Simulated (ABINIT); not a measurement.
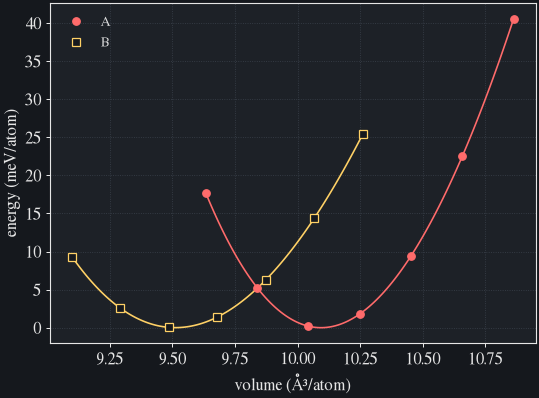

The figure compares two calculations of the energy against volume, each curve from its own zero. The first is for ZrB₂, space group P6/mmm (No. 191).

The cell holds 3 atoms.

Method: plane-wave DFT, no spin polarisation; energies at scaled volumes of the given cell, shape and fractions fixed, counted from the fit's minimum, third-order Birch-Murnaghan fit (ABINIT 10.8.3). Level: PBEsol.

k mesh 10×10×8; occupations Fermi–Dirac; smearing width 0.05 eV; potentials PseudoDojo NC SR PBEsol v0.4.1 standard; wave cutoff 1034 eV.

In the second, Zr is replaced by Mg on all its sites, which gives MgB₂ in the same structure. The second calculation uses wave cutoff 1142.8782 eV.

> Which of A and B is the second calculation, and what did the change do?

B. The equilibrium volume falls from 10.09 to 9.51 Å³/atom (−5.7 %) and the bulk modulus falls from 250 to 155 GPa (−38 %).

For both, limits of the calculation: pressures at fixed basis lie under the slope of the energies; the atomic fractions, and in a volume scan the shape, are frozen while scaling, which makes layered, chain and framework solids too stiff.

V0 and the bulk modulus come from third-order Birch–Murnaghan fits.

Timing: of two timed runs behind this (PBEsol equation of state; inputs of 3 atoms), the shorter took 3.9 min of wall time and the longer 5.8 min, on one thread of Arm Neoverse V2 or Intel Xeon Platinum 8375C (Ice Lake). Launch command: `abinit run.abi > log 2>&1`. The hosts were shared, so the times are rough.
